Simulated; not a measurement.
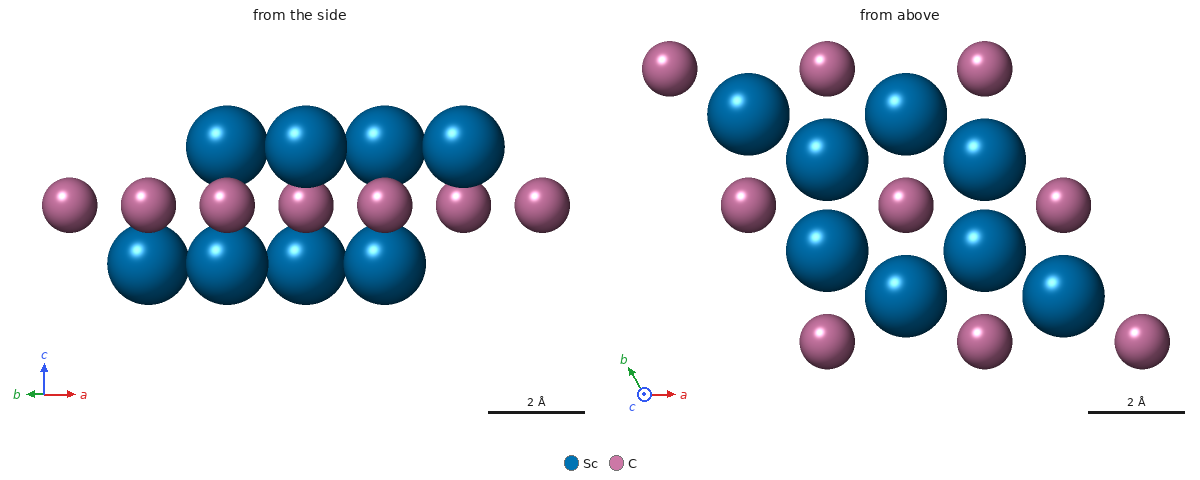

A spheres-only picture of a periodic sheet, seen from the side and from above. The surface normal points up in side views; the vacuum is left out. 2×2 cells are drawn in the plane, with atoms at the edges repeated.

The cell holds 2 Sc, 1 C. The slab was cut from bulk Sc2C (P-3m1).

### With which atoms do the two faces end?

The top face ends in Sc, the bottom face in Sc. The two faces are alike.

### What is the slab's thickness, atom centre to atom centre?

About 2.4 Å from the lowest to the highest atom.

### Go down through the slab and list the planes.

Three planes: Sc / C / Sc.

All computed values are from DFT PBE+D3(BJ), scalar-relativistic, plane waves, PAW. Settings: plane waves to 420 eV, Brillouin-zone sampling on a 15×15×1 mesh, Gaussian smearing of 0.1 eV, no spin polarisation.

### How much energy takes an electron from the Fermi level to the vacuum on each side?

4.12 eV on both faces.

The cell started as a structure based on an entry of the Materials Project, from which a slab or single sheet was cut. Atoms and cell were optimised with DFT PBE+D3(BJ), scalar-relativistic, plane waves, PAW.

A run of the PBE+D3(BJ) cell relaxation behind this (3 atoms in its input) took 57 s (wall time) on one thread (processor not recorded). Command: `dft run input.yaml --threads 1 --pin off --max-ram 3072MiB --backend cpu --events-out ev --progress --plain --runs-dir out`. The program was a development build.
